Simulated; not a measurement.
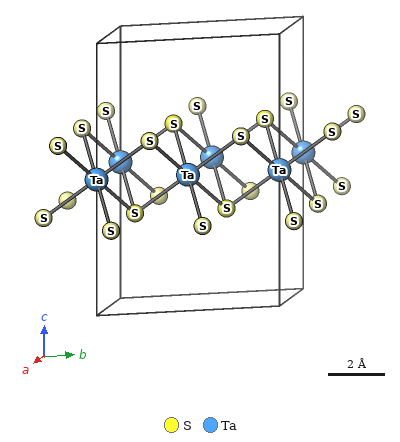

The input geometry (ball-and-stick view of the 1 × 2 repeat of the cell, with the vacuum cut short, seen slightly off an axis; neighbours outside the cell are drawn fainter).

**Run report: TaS2, single-point calculation**

The run: single-point calculation of TaS2 (slab, 3 atoms in the cell). Method and program: DFT PBE+D3(BJ), scalar-relativistic, plane waves, PAW, no spin polarisation.

The structure derives from an entry of the Crystallography Open Database. Figures and captions count atoms from 1; the log counts them from 0 in places.

The program's output
```
Engine: dft, aarch64-unknown-linux-gnu
Pseudopotentials: kind: paw
Pseudopotential: S, paw, valence charge 6, recommended cutoff 420 eV (normal), S.paw
Pseudopotential: Ta, paw, valence charge 13, recommended cutoff 420 eV (normal), Ta.paw
Functional definition: PBE
  parameter kappa = 0.804
  parameter beta = 0.06672455060314922
  exchange = pbe_x(kappa = kappa, mu = beta*pi^2/3)
  correlation = pbe_c(beta = beta)
Crystal: 3 atoms, lattice volume = 328.449 Å³
Basis set: ecut = 420 eV, 6359 PW (Γ), exchange–correlation on 48×48×432 points (8 copies of the dense FFT grid, shifted against one another)
Bands: 17, of which v1, the nominal top of the filled ones, is band 13 counted from 1 (12 counted from 0)
Symmetry: 12 space group operations
Space group: P-3m1 (ITA 164), of the structure as read, at distance tolerance 6.9e-5 Å
k-points: 27 of 225
Non-local potential: S, projectors of the file, l = 0: 2, l = 1: 2, l = 2: 2
Non-local potential: Ta, projectors of the file, l = 0: 3, l = 1: 2, l = 2: 2, l = 3: 1
PAW form: soft (Blöchl's): semilocal exchange-correlation on the pseudo side does not see the compensation charge
PAW one-centre angular grid: S, 110 points (default); XC on 64 Gauss nodes
PAW one-centre angular grid: Ta, 590 points (default); XC on 64 Gauss nodes
Initial density: superposition of atomic densities (neutral atoms: chi_scale 0, normalization atom), corrected by the library's trained network
Initial wavefunctions: pseudopotential atomic-orbital guess
Functional: x = pbe(κ = 0.804, μ = 0.2195149727645171), c = pbe(β = 0.06672455060314922)
SCF iter   1: F=—  HF=-11740.288633 eV  |F-HF|=—  |Δ(HF+E_count)|=         —  Δρ=9.81e-4  dr2=4.28e-3  ethr=1.77e-3  ⟨swp⟩=12.4  Hψ=4192  notcnv=0
preconditioner: auto → LDOS  [metal: Δε(μ)=0.065 eV  Ē_g=8.471 eV  σ=0.100 eV  W_gap=0.34  n_scr=18 (ndim 8)  ℏωp=8.4 eV  f_vac=0.783  D(μ)=1.84/eV (n_scr^D=10)  β→1.0]
SCF iter   2: F=—  HF=-11740.288975 eV  |F-HF|=—  |Δ(HF+E_count)|=   3.42e-4  Δρ=3.35e-4  dr2=3.17e-4  ethr=1.71e-5  ⟨swp⟩=3.3  Hψ=1297  notcnv=0
SCF iter   3: F=—  HF=-11740.288997 eV  |F-HF|=—  |Δ(HF+E_count)|=   2.22e-5  Δρ=1.41e-4  dr2=1.15e-4  ethr=1.27e-6  ⟨swp⟩=3.7  Hψ=1093  notcnv=0
SCF iter   4: F=—  HF=-11740.288966 eV  |F-HF|=—  |Δ(HF+E_count)|=   3.12e-5  Δρ=3.29e-5  dr2=4.17e-6  ethr=4.61e-7  ⟨swp⟩=2.3  Hψ=699  notcnv=0
SCF iter   5: F=—  HF=-11740.288925 eV  |F-HF|=—  |Δ(HF+E_count)|=   4.08e-5  Δρ=6.05e-6  dr2=1.34e-7  ethr=1.67e-8  ⟨swp⟩=3.6  Hψ=1049  notcnv=0
SCF iter   6: F=-11740.288926 eV  HF=-11740.288926 eV  |F-HF|=4.76e-8  |Δ(HF+E_count)|=   3.99e-7  Δρ=1.71e-6  dr2=1.01e-8  ethr=4.00e-10  ⟨swp⟩=13.3  Hψ=3246  notcnv=0
SCF 1 converged in 6 iterations: F = -11740.288926 eV  dr2 = 1.01e-8
  greatest PAW one-centre occupation: 0.999 electrons in one spin orbital (limit 2), on the Ta atom at site 1 (counted from 0), in its partial waves of l = 0
```

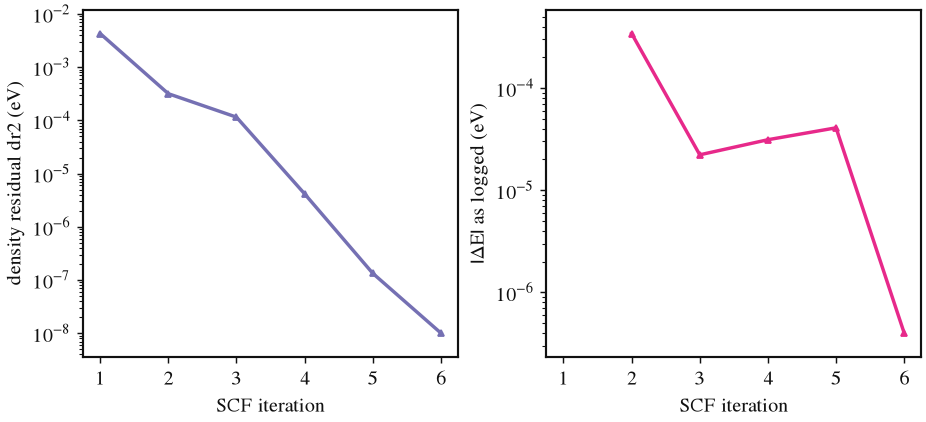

Convergence of the self-consistent field: density residual dr2 and size of the energy change against the SCF iteration. The residual falls at every step.

```
SCF converged after 6 iterations
Free energy (F): -11740.288926 eV
Harris-Foulkes:  -11740.288926 eV  (|F-HF|=4.76e-8)
Internal energy: -11740.279892 eV  (E = F + TS)
E sigma→0 (E₀):  -11740.284409 eV
Entropy (-TS):   -0.009034 eV (-3.011 meV/atom)
Fermi energy:    -5.118264 eV
--- Per-component energies (eV) ---
  E_band       = -578.779962
  E_kinetic    = 577.079577
  E_local      = -38068.605120  (includes V_loc(G=0)·N_el)
  E_nonlocal   = 70.591234
  E_hartree    = 18671.319017
  E_xc         = -412.026216
  E_vxc        = -377.998327  (∫ρ·V_xc dr)
  E_paw        = -9596.837328  (= ΣΔE_a)
  E_vpaw       = -122.486661  (= ΣTr[D̂ρ^β])
  E_aug_tail   = 0.000154  (compensation charges beyond the density's cutoff)
  E_ewald      = 17019.011821
  E_disp       = -0.813031  (pairwise vdW)
  E_smearing   = -0.009034  (= −TS)
  E_closure    = -0.000000  (closes the sum)
  Σ components = -11740.288926   (vs F -11740.288926, Δ=0.00e0)
--- Forces (eV/Å), atoms counted from 1 ---
  atom   1  S     -0.00000000    -0.00000000     0.17369521
  atom   2  Ta     0.00000000     0.00000000     0.00000000
  atom   3  S      0.00000000     0.00000000    -0.17369521
  max |Σ_I F_I| component: 1.16e-18 eV/Å
--- 2D stress c σ (N/m, compression-positive) ---
       -3.379564       0.000000       0.000000
        0.000000      -3.379564       0.000000
        0.000000       0.000000       0.000000
  P = ½ c Tr σ = -3.3796 N/m
--- Band table (eV; the first three rows and the last of 27) ---
  k-point 0: bands = ["-74.1220", "-40.5536", "-40.5536", "-40.5356", "-19.6632", "-18.2271", "-11.1233", "-9.0485", "-9.0485", "-7.6098", "-6.0286", "-6.0286", "-5.0812", "-5.0812", "-4.5964", "-1.2374", "-1.2374"]
  k-point 1: bands = ["-74.1216", "-40.5633", "-40.5558", "-40.5338", "-19.6023", "-18.2217", "-11.0507", "-9.2323", "-9.0163", "-7.4478", "-6.5466", "-6.2880", "-4.9949", "-4.8024", "-4.4362", "-1.4792", "-1.2631"]
  k-point 2: bands = ["-74.1205", "-40.5905", "-40.5621", "-40.5287", "-19.4259", "-18.2063", "-10.8426", "-9.5858", "-8.9347", "-7.4960", "-7.1809", "-6.7058", "-5.1042", "-4.3318", "-4.0783", "-1.8392", "-1.2991"]
  k-point 26: bands = ["-74.1121", "-40.7063", "-40.7063", "-40.4887", "-17.8807", "-17.8807", "-10.4527", "-10.2360", "-10.2360", "-8.6446", "-8.6446", "-8.4728", "-3.9740", "-3.5233", "-3.5233", "-0.9315", "-0.9315"]
```

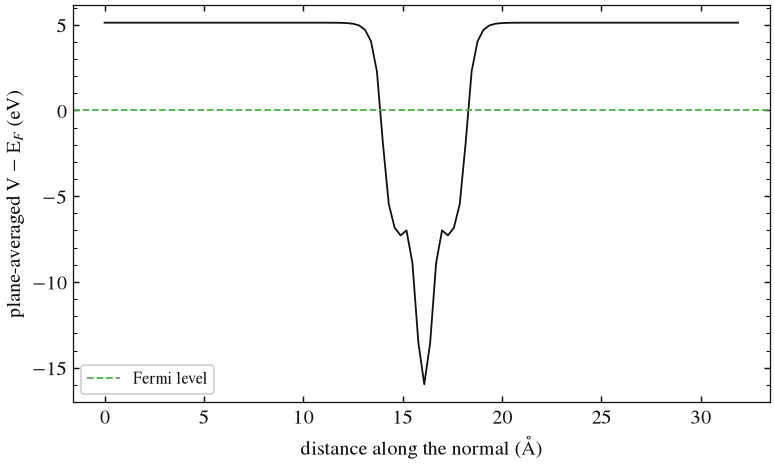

Plane average of the electrostatic potential energy of an electron across the cell, from the Fermi level. The vacuum level lies 5.12 eV above the Fermi level.

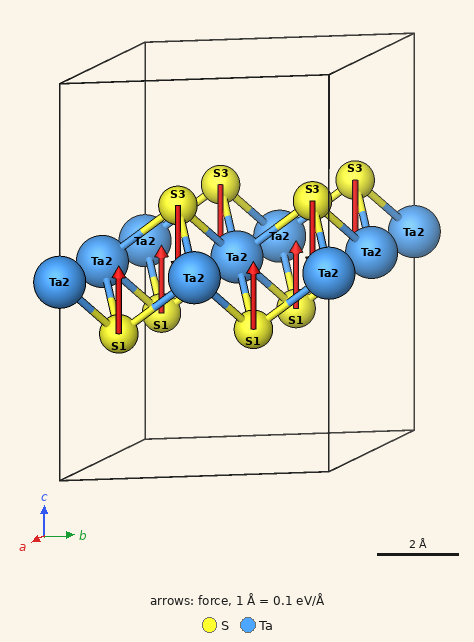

Forces on the atoms as red arrows (ball-and-stick view of the 2 × 2 repeat of the cell, with the vacuum cut short, seen slightly off an axis; atoms are numbered from 1 in the order of the input). The largest act on S1, S3 (0.17 eV/Å). The geometry is not a stationary point of this energy.

The run was set up as follows.

The input
```yaml
crystal:
  lattice:
    - [3.433, 0.0, 0.0]
    - [-1.7165, 2.9730652112, 0.0]
    - [0.0, 0.0, 32.1803051422]
  atoms:
    - { symbol: S, position: [0.6666666667, 0.3333333333, 0.4528904405] }
    - { symbol: Ta, position: [0.0, 0.0, 0.5] }
    - { symbol: S, position: [0.3333333333, 0.6666666667, 0.5471095595] }
  periodic: [true, true, false]
basis:
  ecutwfc: 420
kpoints:
  mp_grid: { grid: [15, 15, 1] }
hamiltonian:
  xc: pbe
  dispersion: d3bj
scf:
  occupations: { method: gaussian, width: 0.1 }
output:
  forces: true
  stress: true
  eigenvalues: true
```

Launched with:
```bash
dft run input.yaml --threads 1 --pin off --max-ram 3072MiB --backend cpu --events-out ev --progress --plain --runs-dir out
```

Results in brief

- outcome: converged
- electrons treated: 25
- free energy: −11740.2889 eV
- work function, top face: 5.12 eV
- work function, bottom face: 5.12 eV
- Fermi energy: −5.118 eV
- gap on the k-point mesh: none (metallic)
- work function (upper face): 5.12 eV
- largest force (length of the vector): 0.174 eV/Å
- hardware: 1 thread of Arm Neoverse V1, 24 GiB of memory available, shared host
- wall time: 7.9 s
- peak memory: 0.51 GiB

Spin–orbit coupling is left out, which matters for Ta. The cell holds an odd number of electrons but the run has no spin polarisation.
